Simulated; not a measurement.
Consider SnO2.

Input

```
crystal:
  lattice:
    - [4.73514617, 0.0, 0.0]
    - [0.0, 5.75091223, 0.0]
    - [0.0, 0.0, 5.24711425]
  atoms:
    - { symbol: Sn, position: [0.5, 0.66544775, 0.75] }
    - { symbol: Sn, position: [0.0, 0.83455225, 0.25] }
    - { symbol: Sn, position: [0.5, 0.33455225, 0.25] }
    - { symbol: Sn, position: [0.0, 0.16544775, 0.75] }
    - { symbol: O, position: [0.73030504, 0.60712347, 0.07860358] }
    - { symbol: O, position: [0.23030504, 0.89287653, 0.92139642] }
    - { symbol: O, position: [0.76969496, 0.89287653, 0.57860358] }
    - { symbol: O, position: [0.26969496, 0.60712347, 0.42139642] }
    - { symbol: O, position: [0.73030504, 0.39287653, 0.57860358] }
    - { symbol: O, position: [0.23030504, 0.10712347, 0.42139642] }
    - { symbol: O, position: [0.76969496, 0.10712347, 0.07860358] }
    - { symbol: O, position: [0.26969496, 0.39287653, 0.92139642] }
basis:
  ecutwfc: 420
kpoints:
  mp_grid: { grid: [6, 6, 6] }
hamiltonian:
  xc: pbe
scf:
  occupations: { method: gaussian, width: 0.02 }
output:
  forces: true
  stress: true
  eigenvalues: true
  write_density: true
  write_potential: true
  elf: true
  volumetric_format: npy
relax:
  adjacent_minimum: "off"
  f_tol: 0.005
  max_steps: 80
  cell: { stress_tol: 0.05 }
```

Launched as:

```sh
dft run input.yaml --threads 4 --pin off --max-ram 10240MiB --backend cpu --events-out ev --progress --plain --runs-dir out
```

Below, planes, directions and counts refer to the conventional cell (a = 4.79 Å, b = 5.82 Å, c = 5.31 Å, α = 90.00°, β = 90.00°, γ = 90.00°).

The fields are those of the run's last geometry, not of the input's.

Space group Pbcn; a cell that goes back to a database of computed crystals (as listed there, or changed since), not necessarily the ambient phase.

Level of theory: DFT PBE, scalar-relativistic, plane waves, PAW.

Q: What can the converged valence pseudo-density and electron localisation function tell about the bonding?

A: Sn–O (2.09 Å): the density is about 0.63 e/Å³ at the midpoint; the ELF peaks at about 0.80 in the valence shell of O, 0.6 Å from its nucleus, and is about 0.25 at the midpoint: no localised pair shows between them.

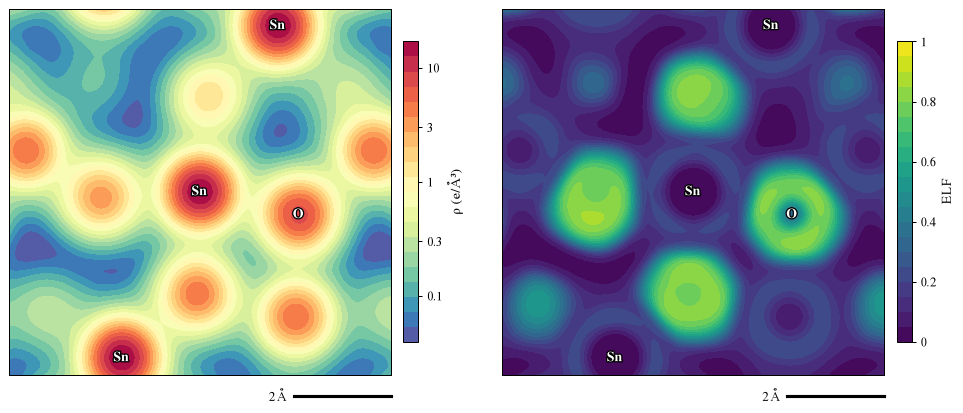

Computed valence pseudo-density and electron localisation function on the (111) plane of the conventional cell, in this order. Atoms just off the plane (Sn, 0.5 Å away and O, 0.4 Å away) can leave unmarked features too.

The density is the valence pseudo-density of a PAW calculation; it isn't the true density close to the nuclei.
